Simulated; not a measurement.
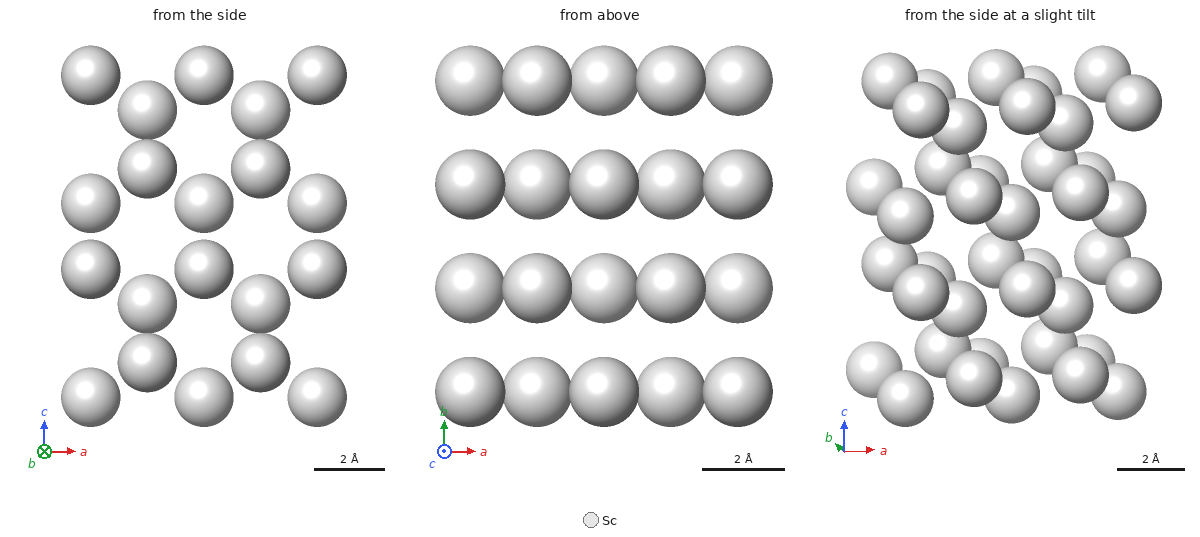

A spheres-only picture of a periodic slab, seen from the side, from above and from the side at a slight tilt. The surface normal points up in side views; the vacuum is left out. 2×2 cells are drawn in the plane, with atoms at the edges repeated.

The cell holds 8 Sc. The slab was cut from bulk Sc (P6_3/mmc).

Q: What height do the atoms span?

A: About 9 Å from the lowest to the highest atom.

Q: What is the stacking of atomic planes, top to bottom?

A: Eight planes: Sc / Sc / Sc / Sc / Sc / Sc / Sc / Sc.

Q: Which (hkl) is this?

A: (1 0 0).

Level of theory and settings: unnamed code, DFT PBEsol, scalar-relativistic, plane waves, PAW, an energy cutoff of 420 eV, an 11×7×1 k-point grid, Gaussian smearing of 0.1 eV, no spin polarisation.

Q: State the work functions.

A: 3.60 eV on both faces.

Source of the structure: a structure based on an entry of the Crystallography Open Database, from which, or from its relaxed cell, a slab was cut. The atoms were relaxed in a fixed cell with DFT PBEsol, scalar-relativistic, plane waves, PAW.

Time and hardware: the PBEsol relaxation behind this (8 atoms in its input) took 4.3 min (wall time) on one thread (processor not recorded). The program was a development build.
